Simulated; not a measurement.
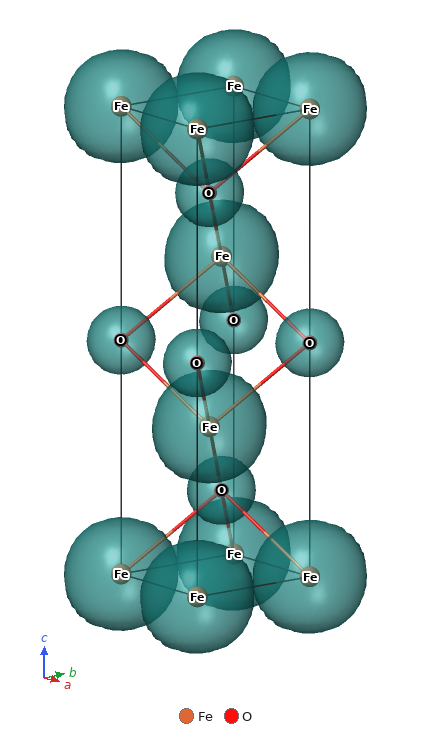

Figure 1: FeO. Isosurfaces of the magnetisation density (up minus down) at +0.15 (teal) and −0.15 e/Å³ (pink), seen slightly off an axis. Sticks mark near contacts.

Space group R-3m; spin-polarised.

Theory: Kohn-Sham DFT of a periodic cell, PBE, built-in PAW.

Q: Which atoms carry the moments, and with what signs?

A: The largest spin moments sit on Fe: +3.5 μB (×3) in one cell of 6 atoms, with smaller moments on other sites: O (up to +0.32 μB): parallel main moments, as the calculation's own cell holds one site of this kind. The cell of the calculation (2 atoms) carries 4.0 μB of net spin moment. Only one sign reaches the isovalue.

Time and hardware: a run of the PBE single point behind this needed 3.3 s of wall time on 2 threads of Arm Neoverse V1. Shared host; development build.
